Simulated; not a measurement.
# What a change does: single-point calculation on Al₂Cu

System: Al₂Cu (P4/mmm, 3 atoms in the cell).
Method of run A: DFT, PBEsol, plane waves, PAW, Ueff = 5 eV on Cu d, no spin polarisation.

The structure derives from a Materials Project entry. Text and figures count atoms from 1; the logs count them from 0 in places.

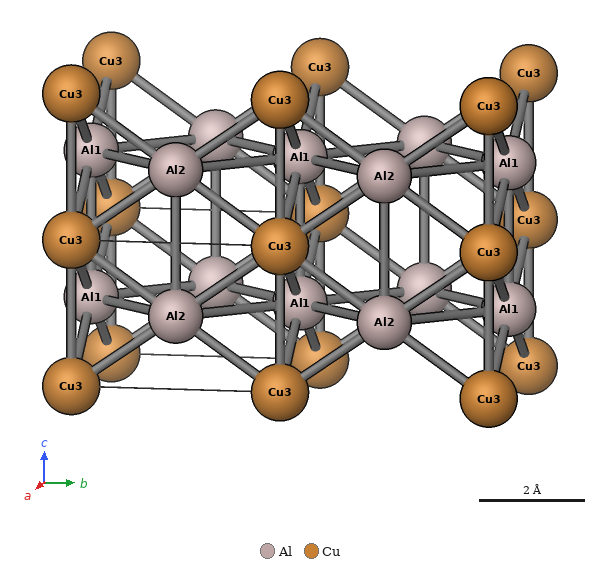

Figure 1. The structure (ball-and-stick view of the cell of the calculation, repeated 1 × 2 × 2, seen slightly off an axis; atoms are numbered from 1 in the order of the input).

**Input file, run A**
```yaml
crystal:
  lattice:
    - [4.0841721988, 0.0, 0.0]
    - [0.0, 4.0841721988, 0.0]
    - [0.0, 0.0, 2.8463947459]
  atoms:
    - { symbol: Al, position: [0.5, 0.0, 0.5] }
    - { symbol: Al, position: [0.0, 0.5, 0.5] }
    - { symbol: Cu, position: [0.0, 0.0, 0.0] }
basis:
  ecutwfc: 420
kpoints:
  mp_grid: { grid: [14, 14, 18] }
hamiltonian:
  xc: pbesol
  hubbard: { sites: [{ species: Cu, l: d, u_eff: 5.0 }], double_counting: fll }
scf:
  occupations: { method: gaussian, width: 0.15 }
output:
  forces: true
  eigenvalues: true
  stress: true
```

Launched with:
```bash
dft run input.yaml --threads 1 --pin off --max-ram 2560MiB --backend cpu --events-out ev --progress --plain --runs-dir out
```

Hardware: 1 thread of Arm Neoverse V2, 112 GiB of memory available, shared host.

**Output, shortened to warnings, some set-up lines, iterations and results (run A)**
```
Basis set: ecut = 420 eV, 929 PW (Γ), exchange–correlation on 60×60×40 points (8 copies of the dense FFT grid, shifted against one another)
Symmetry: 16 space group operations
k-points: 360 of 3528
Initial density: superposition of atomic densities (chi_scale 0.1, normalization cell, long waves of neutral atoms under a Hubbard term (reshape's long-wave potential 0.00 eV rms, cloud 2.53 Å wide))
[...]
SCF iter   1: F=—  HF=-7639.080327 eV  |F-HF|=—  |Δ(HF+E_count)|=         —  Δρ=1.86e-1  dr2=1.14e1  ethr=3.10e-3  ⟨swp⟩=5.1  Hψ=29513  notcnv=0
SCF iter   2: F=—  HF=-7638.931691 eV  |F-HF|=—  |Δ(HF+E_count)|=   1.49e-1  Δρ=1.20e-1  dr2=3.40e0  ethr=3.10e-3  ⟨swp⟩=3.0  Hψ=19417  notcnv=0  defer=103
SCF iter   3: F=—  HF=-7637.397291 eV  |F-HF|=—  |Δ(HF+E_count)|=    1.53e0  Δρ=2.33e-2  dr2=2.37e-1  ethr=3.10e-3  ⟨swp⟩=2.5  Hψ=15306  notcnv=0  defer=100
SCF iter   4: F=—  HF=-7637.304916 eV  |F-HF|=—  |Δ(HF+E_count)|=   9.24e-2  Δρ=9.14e-3  dr2=3.92e-2  ethr=9.47e-4  ⟨swp⟩=3.0  Hψ=12173  notcnv=0  defer=95
SCF iter   5: F=—  HF=-7637.306233 eV  |F-HF|=—  |Δ(HF+E_count)|=   1.32e-3  Δρ=9.64e-3  dr2=3.38e-2  ethr=1.57e-4  ⟨swp⟩=2.1  Hψ=8876  notcnv=0  defer=95
SCF iter   6: F=—  HF=-7637.300450 eV  |F-HF|=—  |Δ(HF+E_count)|=   5.78e-3  Δρ=2.20e-3  dr2=2.48e-3  ethr=1.35e-4  ⟨swp⟩=1.0  Hψ=8837  notcnv=0  defer=97
SCF iter   7: F=—  HF=-7637.299974 eV  |F-HF|=—  |Δ(HF+E_count)|=   4.76e-4  Δρ=5.31e-4  dr2=8.36e-5  ethr=9.93e-6  ⟨swp⟩=2.1  Hψ=8782  notcnv=0  defer=97
SCF iter   8: F=—  HF=-7637.299956 eV  |F-HF|=—  |Δ(HF+E_count)|=   1.78e-5  Δρ=1.20e-4  dr2=5.08e-6  ethr=3.35e-7  ⟨swp⟩=2.2  Hψ=8231  notcnv=0  defer=97
SCF iter   9: F=—  HF=-7637.299955 eV  |F-HF|=—  |Δ(HF+E_count)|=   8.02e-7  Δρ=2.91e-5  dr2=3.35e-7  ethr=2.03e-8  ⟨swp⟩=2.4  Hψ=8090  notcnv=0  defer=97
SCF iter  10: F=-7637.299955 eV  HF=-7637.299955 eV  |F-HF|=1.08e-9  |Δ(HF+E_count)|=   5.35e-8  Δρ=1.50e-6  dr2=2.00e-9  ethr=4.00e-10  ⟨swp⟩=5.3  Hψ=22451  notcnv=0
SCF 1 converged in 10 iterations: F = -7637.299955 eV  dr2 = 2.00e-9
SCF converged after 10 iterations
Free energy (F): -7637.299955 eV
Harris-Foulkes:  -7637.299955 eV  (|F-HF|=1.08e-9)
Internal energy: -7637.290607 eV  (E = F + TS)
E sigma→0 (E₀):  -7637.295281 eV
Entropy (-TS):   -0.009348 eV (-3.116 meV/atom)
Fermi energy:    9.475989 eV
--- Per-component energies (eV) ---
  E_band       = -502.956485
  E_kinetic    = 347.605447
  E_local      = -6176.197528  (includes V_loc(G=0)·N_el)
  E_nonlocal   = 413.202207
  E_hartree    = 2784.240078
  E_xc         = -168.333305
  E_vxc        = -174.440851  (∫ρ·V_xc dr)
  E_hubbard    = 0.573860  (on-site DFT+U / exact-exchange correction)
  E_vhub       = -23.262308  (the Hubbard potential's part of the band-sum identity)
  E_paw        = -2536.666191  (= ΣΔE_a)
  E_vpaw       = -458.342312  (= ΣTr[D̂ρ^β])
  E_aug_tail   = 0.000238  (compensation charges beyond the density's cutoff)
  E_ewald      = -2301.959895
  E_core_change = 0.244480  (= ΣΔE_core)
  E_smearing   = -0.009348  (= −TS)
  E_closure    = -0.000000  (closes the sum)
  Σ components = -7637.299955   (vs F -7637.299955, Δ=0.00e0)
--- Forces (eV/Å), atoms counted from 1 ---
  atom   1  Al    -0.00000000    -0.00000000     0.00000000
  atom   2  Al     0.00000000     0.00000000     0.00000000
  atom   3  Cu    -0.00000000     0.00000000     0.00000000
  max |Σ_I F_I| component: 4.93e-31 eV/Å
--- Stress (GPa, compression-positive) ---
        0.721555       0.000000       0.000000
        0.000000       0.721555       0.000000
        0.000000       0.000000       0.641818
  P = ⅓ Tr σ = 0.6950 GPa (6.950 kbar)
Occupation matrices written to [file]
```

For run B the input was changed thus:
```diff
-  hubbard: { sites: [{ species: Cu, l: d, u_eff: 5.0 }], double_counting: fll }
```

Predict how the results change.

The total energies belong to different models, so their difference says nothing on which is more stable or more accurate. The pressure goes from 0.69 to 0.04 GPa. The SCF takes 7 iterations against 10. On the same kind of shared host run B took about 0.61 times as long. The two runs start from different initial densities, which also moves the count.

**Output, shortened to warnings, some set-up lines, iterations and results (run B)**
```
Basis set: ecut = 420 eV, 929 PW (Γ), exchange–correlation on 60×60×40 points (8 copies of the dense FFT grid, shifted against one another)
Symmetry: 16 space group operations
k-points: 360 of 3528
Initial density: superposition of atomic densities (neutral atoms: chi_scale 0, normalization atom), corrected by the library's trained network
[...]
SCF iter   1: F=—  HF=-7637.970848 eV  |F-HF|=—  |Δ(HF+E_count)|=         —  Δρ=1.46e-2  dr2=6.44e-2  ethr=1.77e-3  ⟨swp⟩=5.2  Hψ=30862  notcnv=0
SCF iter   2: F=—  HF=-7637.960725 eV  |F-HF|=—  |Δ(HF+E_count)|=   1.01e-2  Δρ=1.24e-3  dr2=1.26e-3  ethr=2.58e-4  ⟨swp⟩=2.0  Hψ=12010  notcnv=0  defer=19
SCF iter   3: F=—  HF=-7637.959966 eV  |F-HF|=—  |Δ(HF+E_count)|=   7.59e-4  Δρ=1.65e-3  dr2=1.62e-3  ethr=5.05e-6  ⟨swp⟩=2.3  Hψ=9504  notcnv=0  defer=19
SCF iter   4: F=—  HF=-7637.959628 eV  |F-HF|=—  |Δ(HF+E_count)|=   3.37e-4  Δρ=4.67e-4  dr2=2.04e-4  ethr=5.05e-6  ⟨swp⟩=2.1  Hψ=8673  notcnv=0  defer=19
SCF iter   5: F=—  HF=-7637.959600 eV  |F-HF|=—  |Δ(HF+E_count)|=   2.85e-5  Δρ=1.11e-4  dr2=1.19e-5  ethr=8.17e-7  ⟨swp⟩=2.1  Hψ=7396  notcnv=0  defer=19
SCF iter   6: F=—  HF=-7637.959640 eV  |F-HF|=—  |Δ(HF+E_count)|=   4.03e-5  Δρ=2.41e-5  dr2=4.73e-7  ethr=4.77e-8  ⟨swp⟩=2.4  Hψ=8933  notcnv=0  defer=19
SCF iter   7: F=-7637.959640 eV  HF=-7637.959640 eV  |F-HF|=7.94e-9  |Δ(HF+E_count)|=   6.41e-8  Δρ=6.06e-6  dr2=1.92e-8  ethr=4.00e-10  ⟨swp⟩=5.6  Hψ=26096  notcnv=0
SCF 1 converged in 7 iterations: F = -7637.959640 eV  dr2 = 1.92e-8
SCF converged after 7 iterations
Free energy (F): -7637.959640 eV
Harris-Foulkes:  -7637.959640 eV  (|F-HF|=7.94e-9)
Internal energy: -7637.950306 eV  (E = F + TS)
E sigma→0 (E₀):  -7637.954973 eV
Entropy (-TS):   -0.009334 eV (-3.111 meV/atom)
Fermi energy:    9.553431 eV
--- Per-component energies (eV) ---
  E_band       = -492.826997
  E_kinetic    = 346.497467
  E_local      = -6156.405831  (includes V_loc(G=0)·N_el)
  E_nonlocal   = 406.907271
  E_hartree    = 2766.925713
  E_xc         = -168.721770
  E_vxc        = -174.941710  (∫ρ·V_xc dr)
  E_paw        = -2531.437979  (= ΣΔE_a)
  E_vpaw       = -448.728339  (= ΣTr[D̂ρ^β])
  E_aug_tail   = 0.000237  (compensation charges beyond the density's cutoff)
  E_ewald      = -2301.959895
  E_core_change = 0.244480  (= ΣΔE_core)
  E_smearing   = -0.009334  (= −TS)
  E_closure    = 0.000000  (closes the sum)
  Σ components = -7637.959640   (vs F -7637.959640, Δ=0.00e0)
--- Forces (eV/Å), atoms counted from 1 ---
  atom   1  Al    -0.00000000     0.00000000     0.00000000
  atom   2  Al     0.00000000     0.00000000     0.00000000
  atom   3  Cu    -0.00000000     0.00000000     0.00000000
  max |Σ_I F_I| component: 1.58e-30 eV/Å
--- Stress (GPa, compression-positive) ---
        0.091849       0.000000       0.000000
        0.000000       0.091849       0.000000
        0.000000       0.000000      -0.061175
  P = ⅓ Tr σ = 0.0408 GPa (0.408 kbar)
```

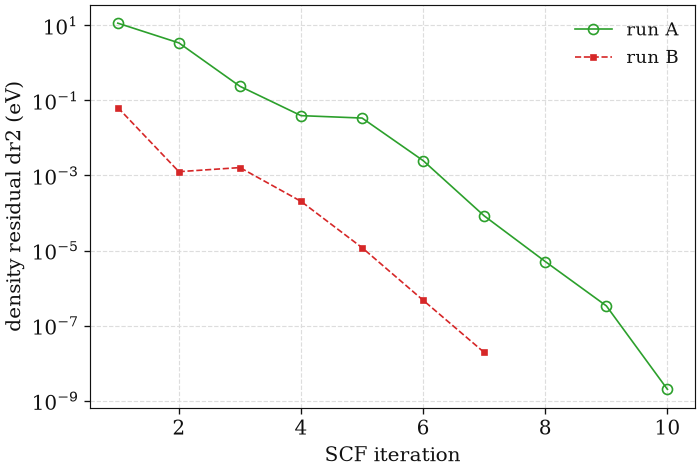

Figure 2. Convergence of the two runs: density residual dr2 against the SCF iteration. Run A takes 10 iterations in all, and run B takes 7.

**The two runs side by side**

| quantity | run A | run B |
| --- | --- | --- |
| outcome | converged | converged |
| free energy per atom (eV) | −2545.7667 | −2545.9865 |
| energy per atom, smearing taken to zero (eV) | −2545.7651 | −2545.9850 |
| gap on the mesh (eV) | 0.00 | 0.00 |
| pressure (GPa) | 0.69 | 0.04 |
| largest force (eV/Å) | 0.000 | 0.000 |
| SCF iterations | 10 | 7 |
| irreducible k-points | 360 | 360 |
| plane waves at Γ | 929 | 929 |
| wall time (shared host) | 25 s | 15 s |
